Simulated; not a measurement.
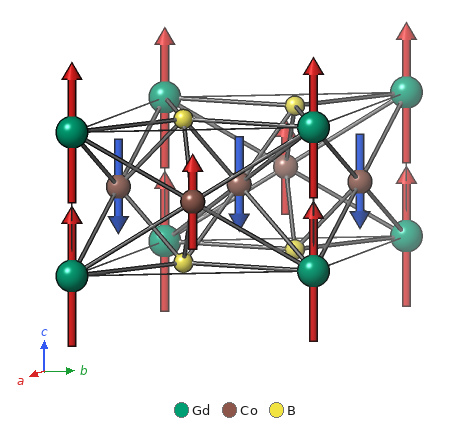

The figure gives a ball-and-stick picture of the atoms, viewed slightly off an axis. The parallelepiped is the simulation cell. Arrows are the site magnetic moments above 0.25 μB (those induced on non-metal atoms are left out); longer means larger, and red and blue are up and down (without spin-orbit coupling the axis itself is arbitrary).

This is the lowest state found for GdCo3B2. The calculation used DFT, PAW plane waves, PBE+U, with wavefunction cutoff 420 eV, a 6×6×8 mesh of k-points, tetrahedron occupations, U = 5.57 eV and J = 0.62 eV on Co d, collinear spins.

Q: What do the arrows say about the order?

A: Ferrimagnetic (within this cell). Site moments: 1 Gd +7.1 μB, 1 Co +1.5 μB and 2 Co −1.4 μB. The net spin moment of the whole cell is 6.0 μB, including what lies between the atoms and on sites without an arrow.

The structure is a structure as deposited in the Crystallography Open Database, scaled to 98.1 % of the listed volume; no relaxation was done. It went into a calculation with the program.

Cost: the run behind this (6 atoms in its input) needed 5.4 min of wall time on one thread (processor not recorded). The program was a development build.
